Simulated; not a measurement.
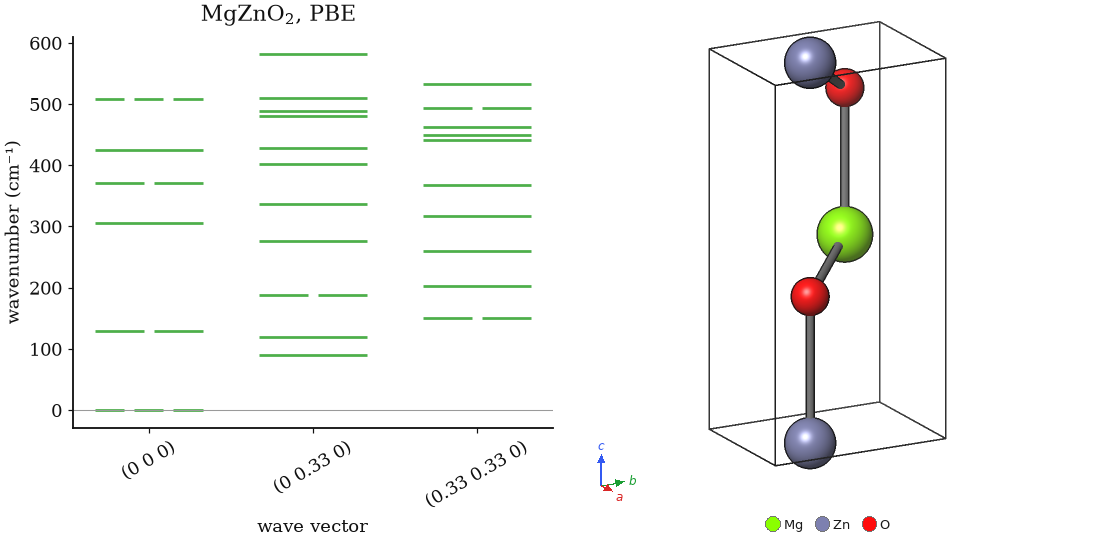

Calculation: harmonic phonon frequencies at the irreducible points of a q mesh with atoms at rest in the given cell, q in fractions of the reciprocal cell vectors, no long-range term at q = 0, imaginary frequencies are negative, the first points where there are many; plane waves with PAW datasets. Level: PBE, no spin polarisation.

```tsv
setting	value
wave cutoff	420 eV
k mesh	12×12×6
occupations	fixed
pressure	0 GPa
phonon method	linear response
q mesh	3×3×1
```

The given structure:
```
CELL_PARAMETERS angstrom
3.29853 0.00000 0.00000
-1.64926 2.85661 0.00000
0.00000 0.00000 5.20295
ATOMIC_POSITIONS crystal
Mg 0.33333 0.66667 0.49682
Zn 0.66667 0.33333 0.00374
O 0.33333 0.66667 0.88241
O 0.66667 0.33333 0.38903
```

Figure. Phonon frequencies at several wave vectors (in fractions of the reciprocal vectors of the given cell) for MgZnO₂, space group P3m1 (No. 156). Imaginary frequencies are drawn as negative. The cell is drawn beside the plot.

No frequency is imaginary, so the structure is stable to these displacements at the wave vectors computed. The highest mode among the wave vectors computed lies at 581.0 cm⁻¹, at (0 0.33 0) (at the zone centre itself the field of polar modes is left out).

Timing: the PBE phonon run behind this took 17 min (wall time) on one thread of Arm Neoverse V2, with a peak memory of 1.4 GiB. Command: `dft run input.yaml --threads 1 --pin off --max-ram 2560MiB --backend cpu --events-out ev --progress --plain --runs-dir out`. The host was shared with other jobs. The program was a development build.
